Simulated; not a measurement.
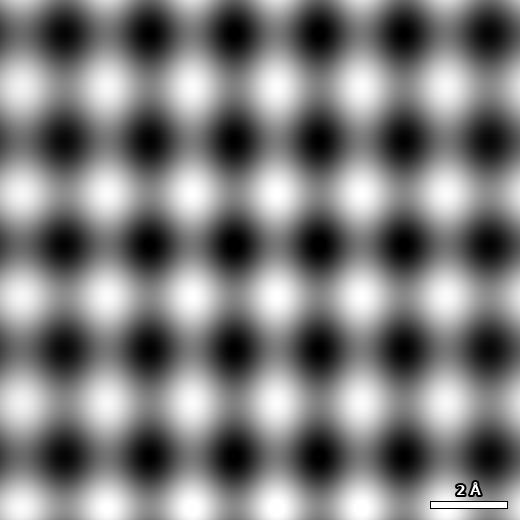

HRTEM-like image of BaTiO$_{3}$ (Pm-3m, No. 221) along [211]. Simulated in the weak-phase-object approximation with neutral-atom potentials: 200 kV, Cs = 0.60 mm, defocus −465 Å (negative is underfocus), defocus spread 30 Å, aperture 0.49 1/Å. Structure used: coordinates from a relaxation with DFT, PAW plane waves, r2scan.

**Do the atom columns appear dark or bright, and why?**

Dark. With positive Cs and underfocus sin χ is negative over the pass band, so the strongest columns (Ba + O) come out darker than the background.

**What point resolution do these settings give, and which lattice spacings pass?**

About 2.1 Å (0.66 |Cs|^(1/4) λ^(3/4) with λ = 0.0251 Å). The spacings that carry visible contrast are {110} at 2.82 Å, {111} at 2.31 Å. Columns 1.15 Å apart are closer than that and merge.

Cost: the run behind this (10 atoms in its input) needed 87 s of wall time on 2 threads of Arm Neoverse V1. The host was shared, and the program was a development build.
